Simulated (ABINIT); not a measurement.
# CuO (Tenorite) (P1) in ABINIT: convergence with nband

Aim: find how far nband must go before the results for CuO (Tenorite) settle, at PBE. This setting moves, with any that are tied to it; all else stays.

Program: ABINIT 10.8.3 (patched build). These are calculated values, not measurements. Logs are shortened: lines on timing, memory, paths and dates and some standing lists are left out, and cuts for length are marked. The log counts tension as positive stress, the text compression.

## (1) The cell of the first run

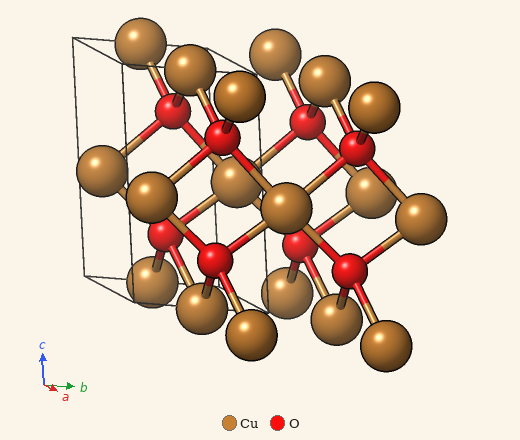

The structure, seen slightly off an axis (copper orange, oxygen red).

The cell isn't the ideal one: atoms moved at random, drawn with an rms of 0.05 Å.

## (2) With nband 26

File run.abi:

```
# Pseudopotentials
pp_dirpath "./"
pseudos "Cu.GGA_PBE-JTH.xml, O.GGA_PBE-JTH.xml"

# Structure
acell 2.903984019 2.903984019 5.1321 Angstrom
rprim
     0.8073908068    -0.5900170210     0.0000000000
     0.8073908068     0.5900170210     0.0000000000
    -0.1676807457     0.0000000000     0.9858413501
ntypat 2
znucl 29 8
natom 4
typat 1 1 2 2
xcart
     1.3909888050    -1.6697562461     4.7349262019
     2.2754426672     1.5848402152    -0.0260344645
     3.0941603088     0.5744184510     7.2757675544
     3.9685271532    -0.5254070135     2.4680634077
chkprim 0
chksymtnons 0
tolsym 1.0e-6

# Plane-wave basis
ecut 26.0
pawecutdg 48.0
pawxcdev 0

# k points
kptopt 1
ngkpt 8 8 4
nshiftk 1
shiftk 0.0 0.0 0.0

# Exchange and correlation
ixc 11

# Bands and occupations
nband 26
occopt 7
tsmear 0.1 eV

# SCF cycle
nstep 100
tolvrs 1.0e-9

# Output
iomode 3
prtwf 0
prtden 0
prteig 0
prtebands 0
```

Potentials or basis: JTH PAW PBE v2.0.

Run with:

```sh
> mpirun --bind-to none -np 4 abinit run.abi > log 2>&1
```

run.abo:

```text
.Version 10.8.3 of ABINIT
 Symmetries : space group P1 (#  1); Bravais aP (primitive triclinic)
================================================================================
 Values of the parameters that define the memory need of the present run
     intxc =       0    ionmov =       0      iscf =      17    lmnmax =      18
     lnmax =       6     mgfft =      48  mpssoang =       3    mqgrid =    3001
     natom =       4  nloc_mem =       2    nspden =       1   nspinor =       1
    nsppol =       1      nsym =       1    n1xccc =       1    ntypat =       2
    occopt =       7   xclevel =       2
       mpw =        1757          nfft =       34992          nkpt =         132
Pmy_natom=         1
 PAW method is used; the additional fine FFT grid is defined by:
   mgfftf=        64    nfftf =     82944
================================================================================
================================================================================

--------------------------------------------------------------------------------
------------- Echo of variables that govern the present computation ------------
--------------------------------------------------------------------------------
 -outvars: echo values of preprocessed input variables --------
            acell      5.4877344699E+00  5.4877344699E+00  9.6982634508E+00 Bohr
              amu      6.35460000E+01  1.59994000E+01
          chkprim           0
      chksymtnons           0
             ecut      2.60000000E+01 Hartree
                       outvar_i_n : Printing only first  50 k-points.
              ixc          11
                       outvar_i_n : Printing only first  50 k-points.
         kptrlatt        8    0    0      0    8    0      0    0    4
          kptrlen      3.87930538E+01
            natom           4
            nband          26
            ngfft          27      27      48
          ngfftdg          36      36      64
             nkpt         132
            nstep         100
             nsym           1
           ntypat           2
                       prtocc : prtvol=0, do not print more k-points.
           occopt           7
        pawecutdg      4.80000000E+01 Hartree
         pawxcdev           0
           prtden           0
        prtebands           0
           prteig           0
            prtwf           0
            rprim      8.0739080680E-01 -5.9001702100E-01  0.0000000000E+00
                       8.0739080680E-01  5.9001702100E-01  0.0000000000E+00
                      -1.6768074570E-01  0.0000000000E+00  9.8584135010E-01
          spgroup           1
           tolsym      1.00000000E-06
           tolvrs      1.00000000E-09
           tsmear      3.67493222E-03 Hartree
            typat      1  1  2  2
           useylm           1
                       outvars : Printing only first  50 k-points.
           xangst      7.3607957573E-01 -8.8359695260E-01  2.5056150397E+00
[... 179 lines left out ...]
    4      0.00825972082830     0.00010038970734    -0.01246943388689
 frms,max,avg= 1.4126885E-02 2.2126839E-02  -1.172E-05  9.882E-06  1.500E-05 h/b

 cartesian forces (eV/Angstrom) at end:
    1     -0.21283103942692     0.22779208245335     0.88739000895086
    2     -1.13780779752086     0.53264306702635     0.82669482687113
    3      0.92590691489153    -0.76559739578787    -1.07288076466392
    4      0.42473192205625     0.00516224630817    -0.64120407115807
 frms,max,avg= 7.2643361E-01 1.1378078E+00  -6.024E-04  5.082E-04  7.711E-04 e/A
 length scales=  5.487734469923  5.487734469923  9.698263450771 bohr
              =  2.903984019000  2.903984019000  5.132100000000 angstroms
 Fermi (or HOMO) energy (hartree) =   0.20818   Average Vxc (hartree)=  -0.42023
 Eigenvalues (hartree) for nkpt= 132  k points:
 kpt#   1, nband= 26, wtk=  0.00391, kpt=  0.0000  0.0000  0.0000 (reduced coord)
  -3.93198   -3.92858   -2.37166   -2.37006   -2.36789   -2.36637   -2.35454   -2.35194
  -0.52533   -0.47731   -0.09154    0.00217    0.01633    0.07591    0.08274    0.08728
   0.09751    0.10488    0.11701    0.11945    0.12377    0.12824    0.13221    0.14835
   0.21590    0.24193
      occupation numbers for kpt#   1
   2.00000    2.00000    2.00000    2.00000    2.00000    2.00000    2.00000    2.00000
   2.00000    2.00000    2.00000    2.00000    2.00000    2.00000    2.00000    2.00000
   2.00000    2.00000    2.00000    2.00000    2.00000    2.00000    2.00000    2.00000
   0.00295    0.00000
 prteigrs : prtvol=0 or 1, do not print more k-points.

--- !EnergyTerms
iteration_state     : {dtset: 1, }
comment             : Components of total free energy in Hartree
kinetic             :  3.69007338544498E+01
hartree             :  1.04411475698931E+02
xc                  : -1.13065054924906E+01
Ewald energy        : -2.48224143320975E+02
psp_core            :  1.52386630824321E+01
local_psp           : -2.63111997030853E+02
PAW spherical_terms : -6.20520649857243E+01
internal            : -4.28143838194230E+02
'-kT*entropy'       : -3.90019526106005E-04
total_energy        : -4.28144228213756E+02
total_energy_eV     : -1.16503979629120E+04
...

--- !EnergyTermsDC
iteration_state     : {dtset: 1, }
comment             : '"Double-counting" decomposition of free energy'
band_energy         : -4.34988217259496E+01
Ewald energy        : -2.48224143320975E+02
psp_core            :  1.52386630824321E+01
xc_dc               : -1.01074974856605E+02
PAW spherical_terms : -5.05845650751983E+01
internal            : -4.28143841896296E+02
'-kT*entropy'       : -3.90019526106005E-04
total_energy_dc     : -4.28144231915823E+02
total_energy_dc_eV  : -1.16503980636503E+04
...

--- !EnergyTermsWithPAWCore
iteration_state     : {dtset: 1, }
comment             : 'Components of total free energy, including PAW core contributions'
Total energy        : -3.46041482218912E+03
Total energy DC     : -3.46041482589118E+03
Total energy (eV)   : -9.41626842979058E+04
Total energy DC (eV): -9.41626843986441E+04
...

 Cartesian components of stress tensor (hartree/bohr^3)
  sigma(1 1)= -2.34263965E-04  sigma(3 2)= -2.61764083E-05
  sigma(2 2)= -2.22709055E-04  sigma(3 1)=  9.46587689E-05
  sigma(3 3)= -1.91790003E-04  sigma(2 1)=  3.20349709E-07

-Cartesian components of stress tensor (GPa)         [Pressure=  6.3624E+00 GPa]
- sigma(1 1)= -6.89228380E+00  sigma(3 2)= -7.70136520E-01
- sigma(2 2)= -6.55232662E+00  sigma(3 1)=  2.78495713E+00
- sigma(3 3)= -5.64265669E+00  sigma(2 1)=  9.42501384E-03

== END DATASET(S) ==============================================================
================================================================================

 -outvars: echo values of variables after computation  --------
            acell      5.4877344699E+00  5.4877344699E+00  9.6982634508E+00 Bohr
           etotal     -4.2814423192E+02
            fcart     -4.1389047490E-03  4.4298507135E-03  1.7256988136E-02
                      -2.2126838779E-02  1.0358258483E-02  1.6076654769E-02
                       1.8006022700E-02 -1.4888498904E-02 -2.0864209017E-02
                       8.2597208283E-03  1.0038970734E-04 -1.2469433887E-02
            rprim      8.0739080680E-01 -5.9001702100E-01  0.0000000000E+00
                       8.0739080680E-01  5.9001702100E-01  0.0000000000E+00
                      -1.6768074570E-01  0.0000000000E+00  9.8584135010E-01
           strten     -2.3426396476E-04 -2.2270905514E-04 -1.9179000256E-04
                      -2.6176408256E-05  9.4658768897E-05  3.2034970929E-07
           xangst      7.3607957573E-01 -8.8359695260E-01  2.5056150397E+00
                       1.2041124034E+00  8.3866132424E-01 -1.3776845302E-02
                       1.6373591212E+00  3.0396915359E-01  3.8501703790E+00
                       2.1000541289E+00 -2.7803341780E-01  1.3060429095E+00
             xred      5.0570199964E-01 -9.9960000367E-03  4.9523599965E-01
                       1.1542999973E-02  5.0101499967E-01 -2.7230000009E-03
                       4.0011799969E-01  5.7752499957E-01  7.6098799946E-01
                       5.7634699959E-01  4.1407699969E-01  2.5813999982E-01
 Calculation completed.
```

Wall time 1.9 min (4 MPI ranks of Arm Neoverse V1, shared host); peak memory 0.52 GiB.

What came out:

```
Free energy                                           : -11650.3981 eV
Pressure                                              : 6.4 GPa
Largest force                                         : 1.611 eV/Å
Band gap on the k mesh                                : none (metal or under the smearing width)
Valence electrons inside the program's atomic spheres : Cu 17.31, 17.32; O 4.51
```

## (3) With nband 27

Edit run.abi of step 2 so:

```diff
@@ -38,3 +38,3 @@
 # Bands and occupations
-nband 26
+nband 27
 occopt 7
```

Potentials or basis: JTH PAW PBE v2.0.

Run with:

```sh
> mpirun --bind-to none -np 4 abinit run.abi > log 2>&1
```

It took 2.7 min on 4 MPI ranks of Arm Neoverse V1, shared host; peak memory 0.52 GiB.

Results (log left out):

```yaml
Free_energy: -11650.3981 eV
Pressure: 6.4 GPa
Largest_force: 1.611 eV/Å
Band_gap_on_the_k_mesh: none (metal or under the smearing width)
Valence_electrons_inside_the_program's_atomic_spheres: Cu 17.31, 17.32; O 4.51
```

## (4) With nband 28

Edit run.abi of step 3 so:

```diff
@@ -38,3 +38,3 @@
 # Bands and occupations
-nband 27
+nband 28
 occopt 7
```

Run with:

```sh
> mpirun --bind-to none -np 4 abinit run.abi > log 2>&1
```

Wall time 1.8 min (4 MPI ranks of Arm Neoverse V1, shared host); peak memory 0.52 GiB.

The run converged. Its results:

| Item | Value |
| --- | --- |
| Free energy | -11650.3981 eV |
| Pressure | 6.4 GPa |
| Largest force | 1.611 eV/Å |
| Band gap on the k mesh | none (metal or under the smearing width) |
| Valence electrons inside the program's atomic spheres | Cu 17.31, 17.32; O 4.51 |

## (5) With nband 30

Edit run.abi of step 4 so:

```diff
@@ -38,3 +38,3 @@
 # Bands and occupations
-nband 28
+nband 30
 occopt 7
```

Run with:

```sh
> mpirun --bind-to none -np 4 abinit run.abi > log 2>&1
```

Wall time 1.8 min (4 MPI ranks of Arm Neoverse V1, shared host); peak memory 0.52 GiB.

Results (log left out):

```
Free energy                                           : -11650.3981 eV
Pressure                                              : 6.4 GPa
Largest force                                         : 1.611 eV/Å
Band gap on the k mesh                                : none (metal or under the smearing width)
Valence electrons inside the program's atomic spheres : Cu 17.31, 17.32; O 4.51
```

## (6) With nband 34

Edit run.abi of step 5 so:

```diff
@@ -38,3 +38,3 @@
 # Bands and occupations
-nband 30
+nband 34
 occopt 7
```

Potentials or basis: JTH PAW PBE v2.0.

Run with:

```sh
> mpirun --bind-to none -np 4 abinit run.abi > log 2>&1
```

Run time: 1.8 min. Hardware: 4 MPI ranks of Arm Neoverse V1, shared host; peak memory 0.52 GiB.

It converged, with:

```
Free energy                                           : -11650.3981 eV
Pressure                                              : 6.4 GPa
Largest force                                         : 1.611 eV/Å
Band gap on the k mesh                                : none (metal or under the smearing width)
Valence electrons inside the program's atomic spheres : Cu 17.31, 17.32; O 4.51
```

## (7) With nband 40

Edit run.abi of step 6 so:

```diff
@@ -38,3 +38,3 @@
 # Bands and occupations
-nband 34
+nband 40
 occopt 7
```

Run with:

```sh
> mpirun --bind-to none -np 4 abinit run.abi > log 2>&1
```

Wall time 2.1 min (4 MPI ranks of Arm Neoverse V1, shared host); peak memory 0.56 GiB.

Results (log left out):

```yaml
Free_energy: -11650.3981 eV
Pressure: 6.4 GPa
Largest_force: 1.611 eV/Å
Band_gap_on_the_k_mesh: none (metal or under the smearing width)
Valence_electrons_inside_the_program's_atomic_spheres: Cu 17.31, 17.32; O 4.51
```

## (8) Result

```
nband  energy less the tightest run, at zero smearing (meV/atom)  SCF cycles  CPU time (s)
   26                                                       0.00          27           450
   27                                                       0.00          38           640
   28                                                       0.00          24           430
   30                                                       0.00          22           430
   34                                                       0.00          20           440
   40                                                       0.00          19           490
```

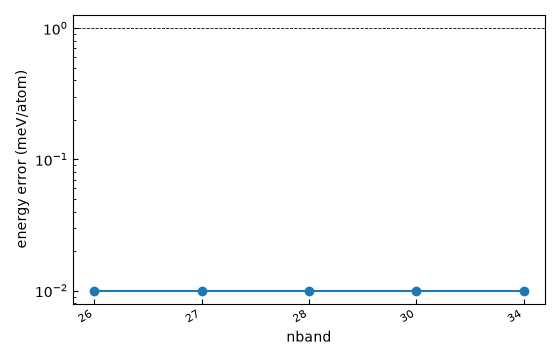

Size of the energy error against the tightest run, which is left out; errors under 0.01 meV/atom are drawn at 0.01, and the dashed line marks 1 meV/atom.

Against the tightest run, the energy stays within 1 meV/atom from 26 on. The tightest run that finished is the yardstick and may itself not be fully converged.

Caveats: the run has no spin polarisation, which matters if the crystal is magnetic; semilocal functionals often make such compounds metallic where correlation or magnetic order opens a gap, which also shifts bond lengths.
